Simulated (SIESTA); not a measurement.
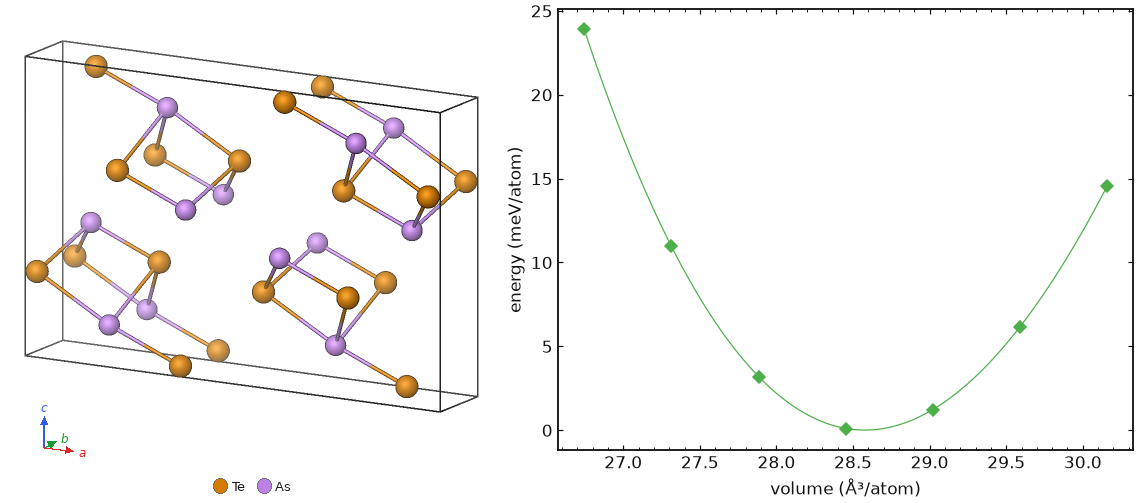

Plotted: energy against volume for Te₃As₂, space group C2/m (No. 12). The conventional cell is drawn beside the plot.

The given structure:
```
Te As
1.0
     7.17865   -2.00995    0.00000
     7.17865    2.00995    0.00000
    -0.88117    0.00000    9.85970
Te As
6 4
Direct
  0.62560 0.62560 0.96450
  0.37440 0.37440 0.03550
  0.22230 0.22230 0.66100
  0.77770 0.77770 0.33900
  0.97110 0.97110 0.71320
  0.02890 0.02890 0.28680
  0.38670 0.38670 0.55940
  0.61330 0.61330 0.44060
  0.79740 0.79740 0.85920
  0.20260 0.20260 0.14080
```

How it was computed, with SIESTA 5.4.2: DFT in numerical atomic orbitals with pseudopotentials, no spin polarisation; energies at scaled volumes of the given cell, shape and fractions fixed, counted from the fit's minimum, third-order Birch-Murnaghan fit. Level: LDA.

- k mesh: 5×5×2
- occupations: Fermi–Dirac
- smearing width: 0.05 eV
- potentials: PseudoDojo 0.4 standard, converted to PSML, two zetas on semicore shells
- program settings: basis DZP, mesh cutoff 500 Ry

This calculation gives: equilibrium volume 28.58 Å³/atom and bulk modulus 58.3 GPa.

Now the level changes from LDA to PBEsol. Predict the effect.

The equilibrium volume rises from 28.58 to 29.15 Å³/atom (+2.0 %) and the bulk modulus falls from 58.3 to 54.2 GPa (−7.0 %).

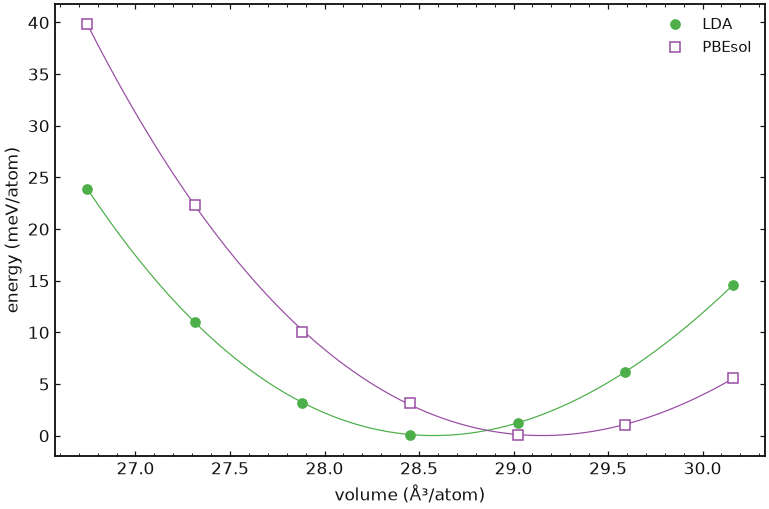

The two results together.

For both, limits of the calculation: mulliken charges of long orbitals; the atomic fractions, and in a volume scan the shape, are frozen while scaling, which makes layered, chain and framework solids too stiff.

V0 and the bulk modulus come from third-order Birch–Murnaghan fits.

Wall-clock times with 10 atoms in the input: LDA single point (7 runs), 2.7 to 3.2 min each; PBEsol single point (7 runs), 3.3 to 3.8 min each; LDA equation of state, 20 min; PBEsol equation of state, 25 min. They ran on one thread of Arm Neoverse V2 or Intel Xeon 6975P-C (Granite Rapids). The times give a sense of scale, and aren't a controlled comparison. The hosts were shared, so the times are rough.
